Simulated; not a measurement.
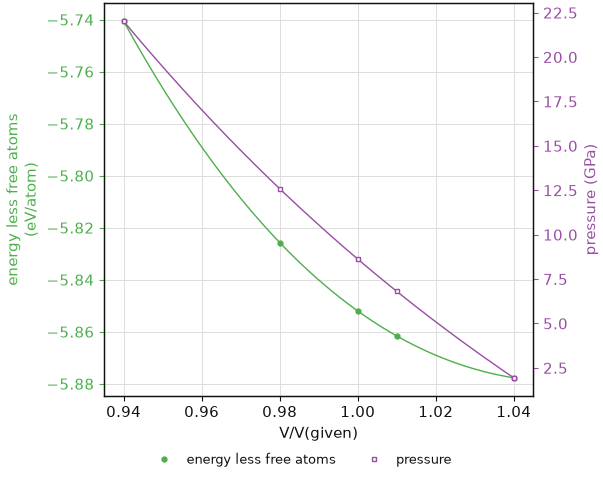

The figure shows the energy less free atoms and pressure against V/V(given) for TePt, space group P6_3/mmc (No. 194).

The given structure:
```cif
data_structure
_symmetry_space_group_name_H-M 'P 1'
_symmetry_Int_Tables_number 1
_cell_length_a 4.1110
_cell_length_b 4.1110
_cell_length_c 5.4460
_cell_angle_alpha 90.000
_cell_angle_beta 90.000
_cell_angle_gamma 120.000
_cell_volume 79.71
loop_
_atom_site_label
_atom_site_type_symbol
_atom_site_fract_x
_atom_site_fract_y
_atom_site_fract_z
_atom_site_occupancy
Te1 Te 0.33333 0.66667 0.25000 1
Te2 Te 0.66667 0.33333 0.75000 1
Pt1 Pt 0.00000 0.00000 0.00000 1
Pt2 Pt 0.00000 0.00000 0.50000 1
```

Calculation: periodic Kohn-Sham DFT of a crystal at fixed atoms, scaled to the stated factor times the given cell; pressure positive in compression, energy less spherical unpolarised free atoms. Level: LDA.

```
           setting              value
            method  all-electron LAPW
        relativity             scalar
            k mesh              9×9×6
       occupations        Fermi–Dirac
    smearing width            0.05 eV
basis error target       1 (meV/atom)
           nucleus           Gaussian
```

V(given) is 19.93 Å³/atom.

Q: What does the energy less free atoms do across the range?

A: It falls from −5.7406 eV/atom at V/V(given) 0.94 to −5.8777 eV/atom at 1.04.

Q: How does the pressure vary with V/V(given)?

A: It falls from 22.0 GPa at V/V(given) 0.94 to 1.9 GPa at 1.04.

Limits of the calculation: no spin-orbit coupling on heavy atoms; the volumes run don't bracket the minimum of the energy, so any equilibrium value is extrapolated; the atomic fractions, and in a volume scan the shape, are frozen while scaling, which makes layered, chain and framework solids too stiff.

Time and hardware: 5 timed runs behind this (inputs of 4 atoms) needed 46 to 72 s of wall time each (median 48 s), on one thread of Intel Xeon 6975P-C (Granite Rapids). Launch command: `dft run input.yaml --threads 1 --pin off --max-ram 4096MiB --backend cpu --events-out ev --progress --plain --runs-dir out`. The hosts were shared, so the times are rough. The program was a development build.
